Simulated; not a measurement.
Ce2ThO6, space group P-3m1 (No. 164), a = 4.013 Å, b = 4.013 Å, c = 9.795 Å, α = 90.00°, β = 90.00°, γ = 120.00°

| site | Wyckoff | x | y | z |
| --- | --- | --- | --- | --- |
| Ce | 2d | 0.3333 | 0.6667 | 0.6629 |
| O1 | 2c | 0.0000 | 0.0000 | 0.2557 |
| O2 | 2d | 0.3333 | 0.6667 | 0.9126 |
| O3 | 2d | 0.6667 | 0.3333 | 0.5818 |
| Th | 1a | 0.0000 | 0.0000 | 0.0000 |

Geometry: the structure of a calculation's input, shown in its standard cell.

Question: Describe the coordination of Th.

Answer: ThO8: an essentially ideal cube (coordination number 8, S = 0.02; next best hexagonal bipyramid, S = 8.2). Bonds: 6 × Th–O 2.47 Å and 2 × Th–O 2.50 Å. The next neighbour, not counted, lies at 4.01 Å.

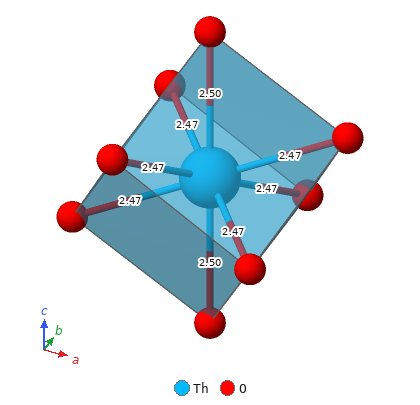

The polyhedron about Th. Continuous shape measures are computed against ideal polyhedra (0 is ideal; above about 3 the distortion is strong).

The PBE single point behind this (9 atoms in its input) took 1.6 s on 8 threads of Arm Neoverse V1, with a peak memory of 0.71 GiB. The host was shared, so the time is rough. The program was a development build.
